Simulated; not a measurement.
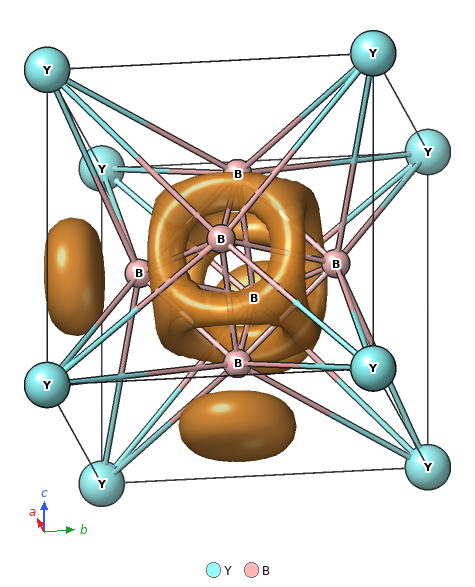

*YB6. Isosurface of the ELF at 0.75 (orange), seen at an oblique angle. Only the valence region is drawn (cores and ρ < 0.01 e/Å³ removed). Sticks mark near contacts.*

Space group Pm-3m; computed without spin polarisation.

All numbers below come from DFT PBEsol, scalar-relativistic, plane waves, PAW.

```
Y B
1.0
     4.07544    0.00000    0.00000
     0.00000    4.07544    0.00000
     0.00000    0.00000    4.07544
Y B
1 6
Direct
  0.00000 0.00000 0.00000
  0.19881 0.50000 0.50000
  0.50000 0.19881 0.50000
  0.80119 0.50000 0.50000
  0.50000 0.80119 0.50000
  0.50000 0.50000 0.19881
  0.50000 0.50000 0.80119
```

### What do the ELF domains correspond to?

The surface consists of three regions between bonded B–B atoms and one pocket between the atoms, centred on no nucleus (multi-centre or interstitial), counted in one cell of 7 atoms. Regions shared between cells count once. Along the contacts the grid gives the following. B–B (1.62 Å): the ELF peaks at about 0.95 between the atoms. Y–B (2.99 Å): the ELF peaks at about 0.55 in the valence shell of B, 0.9 Å from its nucleus, and drops to about 0.05 between the two atoms: no localised pair shows between them.

### Does the calculation make it a metal, or give it a gap?

It has no gap at the Fermi level at this level of theory.

Run time: a run of the PBEsol cell relaxation behind this (7 atoms in its input) took 5 s (wall time) on 4 threads of Arm Neoverse V2, with a peak memory of 0.49 GiB. Launch command: `dft run input.yaml --threads 4 --pin off --max-ram 10240MiB --backend cpu --events-out ev --progress --plain --runs-dir out`. The host was shared, and the program was a development build.
